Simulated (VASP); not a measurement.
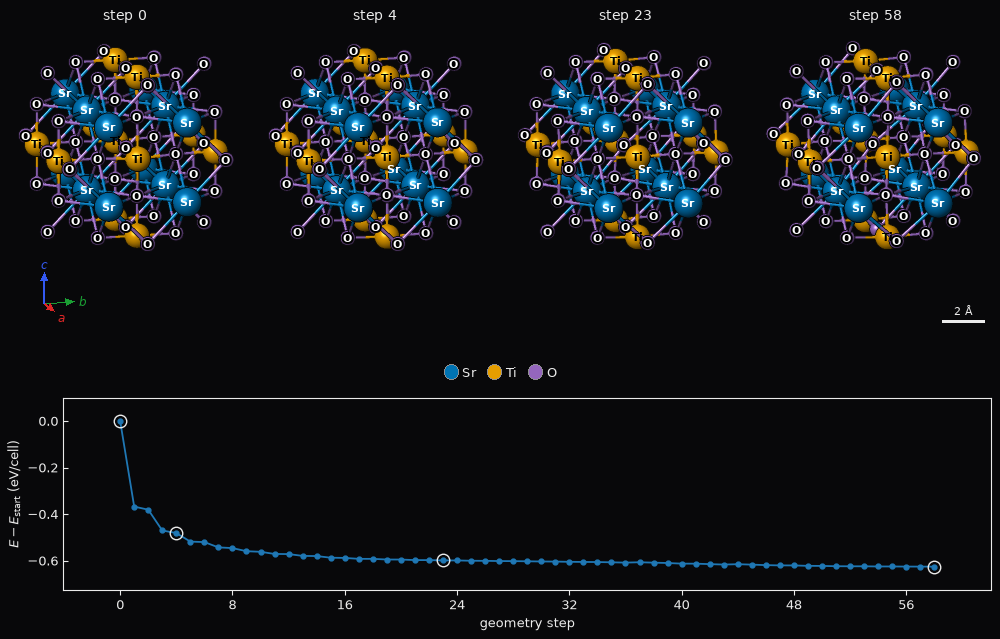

Frames of a relaxation of a defect cell of composition Sr₈Ti₈O₂₃, marked on the history of the run. Style: ball-and-stick. Shown: the atoms within 5.8 Å of the atom that moves most (axes of the cell of the calculation, reduced to other axes (origin shifted)), slightly off an axis. Lengths and directions refer to the drawn axes.

The run lets the atoms move in a fixed cell.

Computed with Kohn-Sham DFT of a periodic cell, PBE, VASP PAW PBE potentials, recommended (VASP 6.6.1).

Input
```
ALGO = Normal
EDIFF = 1E-6
EDIFFG = -0.025
ENCUT = 450
GGA = PE
IBRION = 2
ICORELEVEL = 1
ISIF = 2
ISMEAR = 0
ISYM = 0
KPAR = 4
LASPH = T
LCHARG = F
LREAL = Auto
LWAVE = F
NCORE = 2
NELM = 80
NSW = 70
PREC = Normal
SIGMA = 0.01
```

Launched with:
```bash
cat potpaw_PBE.64/Sr_sv/POTCAR potpaw_PBE.64/Ti_sv/POTCAR potpaw_PBE.64/O/POTCAR > POTCAR
mpirun -np 8 vasp_std > vasp.out
```

Q: What happens along the run?

A: The energy falls by 0.625 eV per cell of the calculation in 58 geometry steps. The largest force component goes from 2.1 to 0.015 eV/Å. The atom that moves furthest is an O atom (0.28 Å roughly along [0 −1 1]). Largest moves by element: O 0.28 Å, Ti 0.22 Å, Sr 0.10 Å. The cell stays as it was. Near-neighbour distances that change, for instance: O–Sr 2.786 → 3.164 Å, O–Sr 2.786 → 2.529 Å, Sr–Ti 3.283 → 3.497 Å, Sr–Ti 3.273 → 3.483 Å. Among the angles between lasting bonds that change: Ti–O–Ti 174.7° → 159.1°, Ti–O–Ti 180.0° → 166.1°, Sr–O–Sr 180.0° → 166.9°. From step 0 to 4: a Ti atom moves most (0.17 Å), energy −0.481 eV per cell of the calculation. From step 4 to 23: an O atom moves most (0.15 Å), energy −0.118 eV per cell of the calculation. From step 23 to 58: an O atom moves most (0.13 Å), energy −26.8 meV per cell of the calculation.

| step | E − E(0), meV/atom | largest force component, eV/Å |
| --- | --- | --- |
| 0 | 0.00 | 2.1402 |
| 1 | -9.42 | 0.8284 |
| 2 | -9.76 | 0.7771 |
| 3 | -12.05 | 0.3065 |
| 4 | -12.34 | 0.3532 |
| 5 | -13.28 | 0.3127 |
| 6 | -13.33 | 0.4391 |
| 7 | -13.91 | 0.1859 |
| 8 | -13.99 | 0.2751 |
| 9 | -14.34 | 0.1638 |
| 10 | -14.40 | 0.1370 |
| 13 | -14.85 | 0.1041 |
| 15 | -15.05 | 0.1083 |
| 18 | -15.18 | 0.0695 |
| 20 | -15.25 | 0.1181 |
| 23 | -15.35 | 0.0537 |
| 25 | -15.39 | 0.0278 |
| 28 | -15.43 | 0.0443 |
| 30 | -15.47 | 0.0851 |
| 33 | -15.52 | 0.1063 |
| 35 | -15.56 | 0.1029 |
| 38 | -15.59 | 0.1067 |
| 40 | -15.70 | 0.0561 |
| 43 | -15.81 | 0.0885 |
| 45 | -15.81 | 0.0956 |
| 48 | -15.90 | 0.1042 |
| 50 | -15.95 | 0.0438 |
| 53 | -16.00 | 0.0451 |
| 55 | -16.02 | 0.0400 |
| 58 | -16.04 | 0.0151 |

Limits of the set-up: the periodic images lie only 7.9 Å apart, so the values are limited by the cell's size.

Time and hardware: the PBE relaxation behind this (39 atoms in its input) took 57 min of wall time on 8 MPI ranks of Intel Xeon Platinum 8375C (Ice Lake). The host was shared with other jobs, which can slow a run.
